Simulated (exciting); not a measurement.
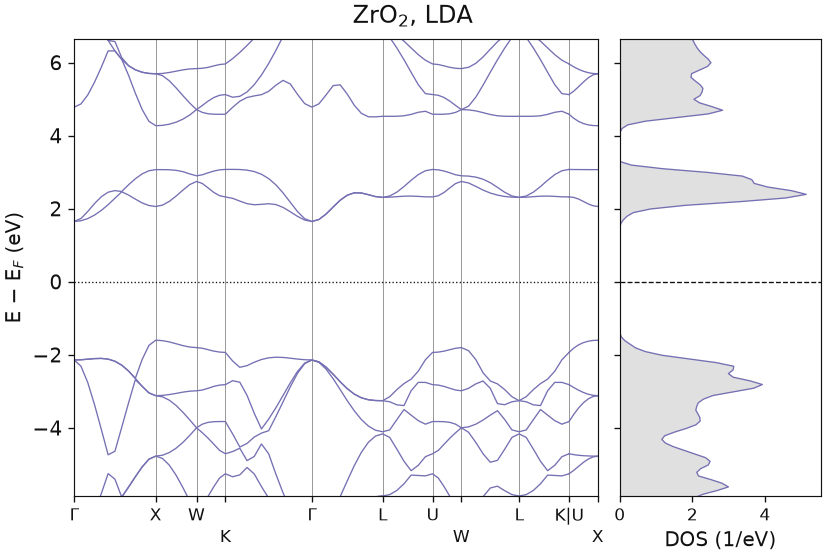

Band structure and density of states. Energies are counted from the Fermi level.

Which Bravais lattice do the labels of the path belong to?

Answer. A face-centred cubic lattice: the path Γ–X–W–K–Γ–L–U–W–L–K|U–X runs through the special points of its Brillouin zone.

System: fluorite-type ZrO2, space group Fm-3m (No. 225), 3 atoms in the primitive cell.

```cif
data_structure
_symmetry_space_group_name_H-M 'P 1'
_symmetry_Int_Tables_number 1
_cell_length_a 3.5993
_cell_length_b 3.5993
_cell_length_c 3.5993
_cell_angle_alpha 60.000
_cell_angle_beta 60.000
_cell_angle_gamma 60.000
_cell_volume 32.97
loop_
_atom_site_label
_atom_site_type_symbol
_atom_site_fract_x
_atom_site_fract_y
_atom_site_fract_z
_atom_site_occupancy
Zr1 Zr 0.00000 0.00000 0.00000 1
O1 O 0.75000 0.75000 0.75000 1
O2 O 0.25000 0.25000 0.25000 1
```

exciting; LDA, all-electron LAPW+lo, shipped species files, valence relativity iora*, no spin polarisation, no spin-orbit coupling, 9×9×9 k mesh, Fermi-Dirac smearing of 0.05 eV.

Is there a gap? Give its size, its kind and where the band edges lie.

Answer. The material is gapped. The gap along this path is 3.25 eV and indirect, from the valence-band top at X to the conduction-band bottom at Γ; the smallest direct gap is 3.66 eV, at X.

What are the direct gaps at Γ, L and X?

Answer. The direct gaps are 3.79 eV at Γ, 5.56 eV at L and 3.66 eV at X.

How many bands meet at the valence-band top?

Answer. The top valence level at X is a single band, not degenerate (spin aside).

Where is the tallest peak of the filled states in the window?

Answer. Within the window shown, the tallest peak of the filled states lies 1.2 eV under the valence-band top, at about 3.9 states per eV and cell.

LDA, GGA and most meta-GGA functionals understate gaps. The usual form of ZrO2 is monoclinic (baddeleyite).

Time and hardware: the LDA band structure behind this (3 atoms in its input) took 4.7 min of wall time on one thread of Arm Neoverse V1. Command: `OMP_NUM_THREADS=1 exciting_smp`. The host was shared with other jobs, which can slow a run.
